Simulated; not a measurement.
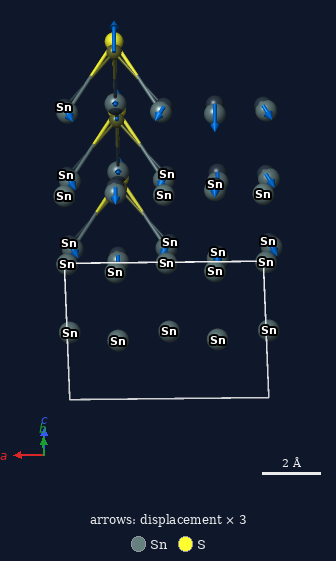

This is a constrained relaxation of a slab of composition Sn10S (cut from the I4/mmm phase). The starting structure is drawn faded, the final one solid; blue arrows show the displacements, magnified 3 times.

Style: ball-and-stick. Shown: the 1 × 2 repeat of the cell, outlined in the plane, without the vacuum, from a free direction.

Case: S put at a bridge Sn-Sn site. The slab is the (1 0 0) face of Sn with S on it. 4 atoms are held fixed.

All numbers below come from DFT PBE, scalar-relativistic, plane waves, PAW.

Input file:
```yaml
crystal:
  lattice:
    - [6.9621627756, 0.0, 0.0]
    - [0.0, 4.6186495791, 0.0]
    - [0.0, 0.0, 25.9621627756]
  atoms:
    - { symbol: Sn, position: [0.25, 0.5, 0.3273995343] }
    - { symbol: Sn, position: [0.75, 0.5, 0.3273995343] }
    - { symbol: Sn, position: [0.5, 0.0, 0.394440971] }
    - { symbol: Sn, position: [0.0, 0.0, 0.394440971] }
    - { symbol: Sn, position: [0.75, 0.5, 0.4606868391] }
    - { symbol: Sn, position: [0.25, 0.5, 0.4606868391] }
    - { symbol: Sn, position: [0.0, 0.0, 0.5331761446] }
    - { symbol: Sn, position: [0.5, 0.0, 0.5331761446] }
    - { symbol: Sn, position: [0.25, 0.5, 0.5895399631] }
    - { symbol: Sn, position: [0.75, 0.5, 0.5895399631] }
    - { symbol: S, position: [0.75, 0.0, 0.6203540369] }
basis:
  ecutwfc: 420
kpoints:
  mp_grid: { grid: [4, 6, 1] }
hamiltonian:
  xc: pbe
scf:
  occupations: { method: gaussian, width: 0.1 }
output:
  forces: true
  eigenvalues: true
  write_density: true
  write_potential: true
  elf: true
  volumetric_format: npy
relax:
  adjacent_minimum: "off"
  f_tol: 0.03
  max_steps: 70
  constraints: [{ sites: [0, 1, 2, 3] }]
efield:
  axis: 3
  dipole_correction: true
  ramp_width: 0.04
```

Command:
```bash
dft run input.yaml --threads 2 --pin off --max-ram 5120MiB --backend cpu --events-out ev --progress --plain --runs-dir out
```

What did the optimiser do to the structure, and how much energy did it gain?

The energy falls by 0.416 eV per cell of the calculation in 6 geometry steps. The largest force component left free by the constraints goes from 1.7 to 0.018 eV/Å. S11 moves most: 0.43 Å along the normal (+c). Largest moves by element: S 0.43 Å, Sn 0.38 Å. The lattice vectors keep their values. Some distances before and after: Sn7–S11 2.855 → 3.320 Å, Sn10–S11 2.444 → 2.582 Å. Bond angles that change, for instance: S11–Sn10–S11 141.8° → 126.9°, Sn10–S11–Sn10 141.8° → 126.9°.

Limits of the set-up: the periodic images lie only 4.6 Å apart, so the values are limited by the cell's size.

The PBE relaxation behind this (11 atoms in its input) took 6.8 min on 2 threads of Arm Neoverse V1, with a peak memory of 1.5 GiB. The host was shared, and the program was a development build.
